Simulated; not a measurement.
Structure data:

```xyz
2
Lattice="2.5895 0.0000 0.0000 -1.2947 2.2426 0.0000 0.0000 0.0000 4.4492" Properties=species:S:1:pos:R:3 pbc="T T T"
Cu    0.0000    1.4950    1.2746
Cu    1.2947    0.7475    3.1746
```

### Summarise the structure in words.

The element is copper. Space group P-3m1 (No. 164), lattice primitive hexagonal. The cell holds two atoms. Cu is linked to nine Cu at 2.42 to 2.59 Å. The contacts within bonding distance build Cu layers parallel to (001).

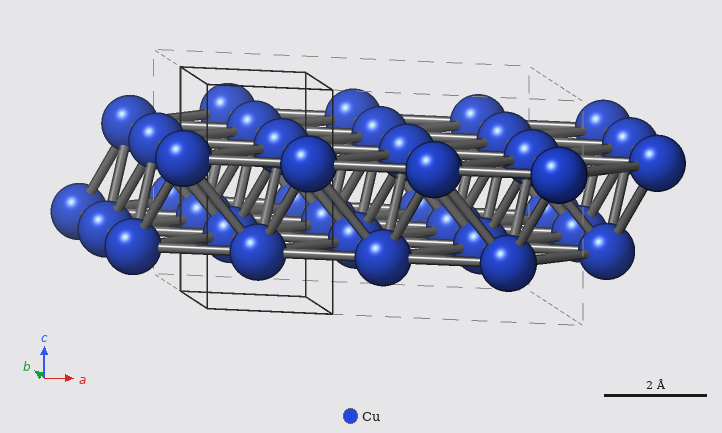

Structure drawing (ball-and-stick), viewed slightly off an axis. 3×2×1 cells are drawn; the solid outline is the conventional unit cell. Atoms of adjacent cells appear where they bond to atoms in the box. Colours: copper blue.

Provenance: a structure listed in the Materials Project. The cell was then strained or its atoms displaced on purpose. The program was used for an electronic-structure calculation on it.

At this level of theory the cell isn't at rest (forces up to 1.5 eV/Å), so its distances can differ from those at equilibrium, the more so the softer the solid.

The PBE single point behind this (2 atoms in its input) took 18 s (wall time) on one thread (processor not recorded). The command was `dft run input.yaml --threads 1 --pin off --max-ram 1331MiB --backend cpu --events-out ev --progress --plain --runs-dir out`. The program was a development build.
